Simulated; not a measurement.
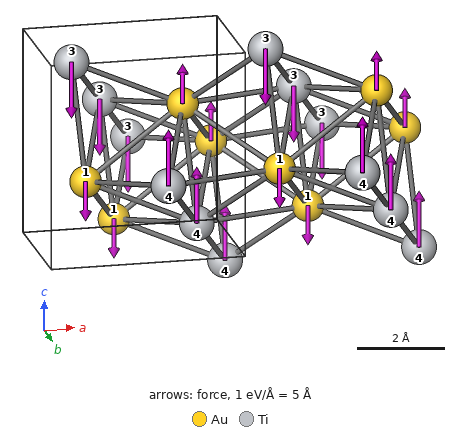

Starting geometry of a crystal of TiAu (set up in Pmma) with the computed forces as purple arrows. Style: ball-and-stick. Shown: the cell of the calculation, repeated 2 × 2 × 1 with one cell outlined, from a free direction.

Method: DFT PBE, scalar-relativistic, plane waves, PAW. Settings: plane-wave cutoff 420 eV; k-point mesh 10 × 14 × 8; occupations gaussian; smearing width 0.1 eV; no spin polarisation; cell and atoms relaxed; force threshold 0.005 eV/Å; at most 80 steps.

Q: What follows when this structure is relaxed?

A: It isn't relaxed: the largest force vector, on Ti atoms, is 0.28 eV/Å. The atoms end up moving mostly along the starting forces (cosine between the two patterns 1.00). The largest moves relative to the cell, 0.047 Å, are those of Ti atoms. By element the largest moves are Ti 0.047 Å, Au 0.036 Å. Cell: a 4.615 → 4.694 Å (+1.7 %), b 2.955 → 2.906 Å (−1.7 %), c 4.948 → 4.971 Å (+0.5 %). Volume +0.5 %. Among the contacts that change: Ti–Ti 2.914 → 3.009 Å, Au–Au 2.890 → 2.971 Å, Au–Au 2.955 → 2.906 Å, Ti–Ti 2.955 → 2.906 Å. The space group stays Pmma (No. 51). After 5 accepted moves (6 points after the start) the energy has fallen by 32.5 meV per cell of the calculation. The largest force component goes from 0.28 to 0.0013 eV/Å. The pressure goes from 0.60 to 0.00 GPa. At 1 point the geometry stayed and the basis and grid were re-selected for the new cell (energy shift of 0.1 meV per cell of the calculation at most each time).

Timing: the PBE cell relaxation behind this (4 atoms in its input) needed 2 min of wall time on 4 threads of Arm Neoverse N1, with a peak memory of 0.74 GiB. Launch command: `dft run input.yaml --threads 4 --pin off --max-ram 10240MiB --backend cpu --events-out ev --progress --plain --runs-dir out`. The host was shared with other jobs. The program was a development build.
